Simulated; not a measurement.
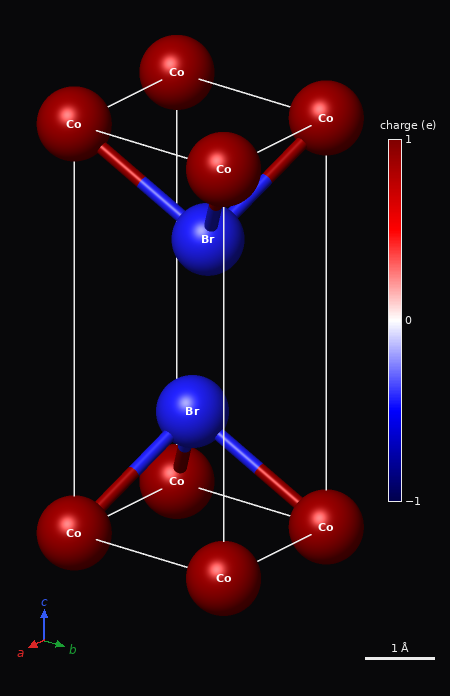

The crystal in a ball-and-stick representation, seen slightly off an axis. The lines enclose the simulation cell; boundary atoms appear with their images. The atoms of this CoBr2 cell are coloured by their Bader charge.

Theory: DFT, PAW plane waves, r2SCAN. Numerical settings: a 500 eV plane-wave basis, 11×11×6 k-mesh, Fermi-Dirac smearing of 0.1 eV, no spin polarisation (a spin-restricted run, not always the ground state).

> Which element is the most positive, and which the most negative?

Most positive: Co; most negative: Br. Charges: about Co +0.9 e; Br -0.4 e.

What is drawn is a structure as deposited in the Crystallography Open Database, scaled to 97.2 % of the listed volume; it hasn't been relaxed. It went into a calculation with the program.

At this level of theory the cell isn't at rest (stretched, at -7 GPa and force components up to 1.4 eV/Å), so its distances can differ from those at equilibrium, the more so the softer the solid.

The run behind this (3 atoms in its input) took 29 s on one thread (processor not recorded). The program was a development build.
